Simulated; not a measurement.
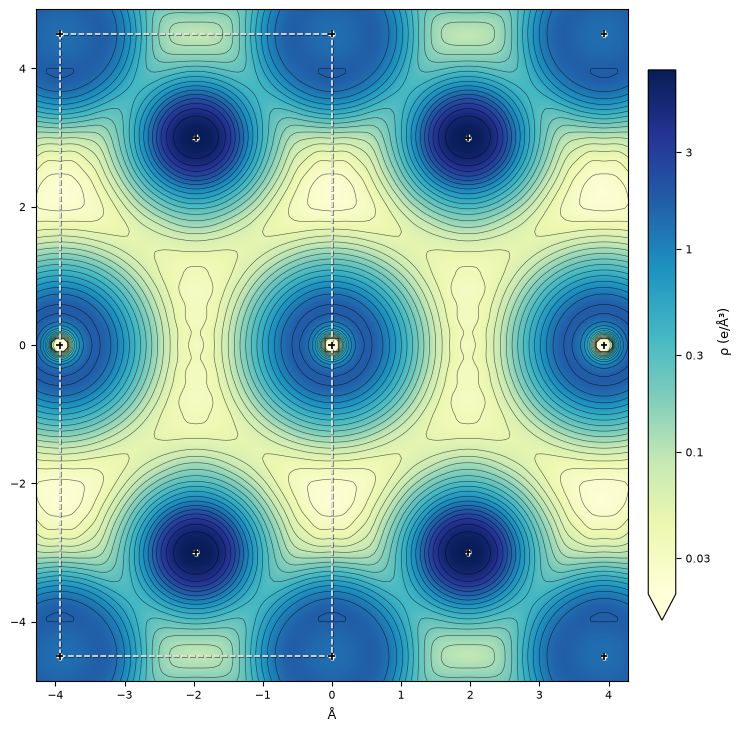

The valence pseudo-density on a plane through atoms (crosses mark nuclei in the plane).

Method: DFT PBEsol, scalar-relativistic, plane waves, PAW.

Candidates:
A. LaBi2ClO4, a = 3.93 Å, b = 3.93 Å, c = 9.01 Å, α = 90.00°, β = 90.00°, γ = 90.00°. Space group P4/mmm; a cell that goes back to a database of computed crystals (as listed there, or changed since), not necessarily the ambient phase.
B. Ba2ZnCu2Se2O2, a = 4.12 Å, b = 4.12 Å, c = 18.90 Å, α = 90.00°, β = 90.00°, γ = 90.00°. Space group I4/mmm; a generated structure, not necessarily the stable one; computed without spin polarisation.

Q: Which system is this?

A: Candidate A: LaBi2ClO4 on the (010) plane of the conventional cell, which holds La, Cl and O. La–O (2.48 Å): ρ at the midpoint is about 0.41 e/Å³.

Cost: of two timed runs behind this (PBEsol cell relaxation), the shorter took 80 s of wall time and the longer 1.9 min, on 2 to 4 threads of AMD EPYC 9R45 (Zen 5) or Intel Xeon Platinum 8375C (Ice Lake). Shared hosts; development build.
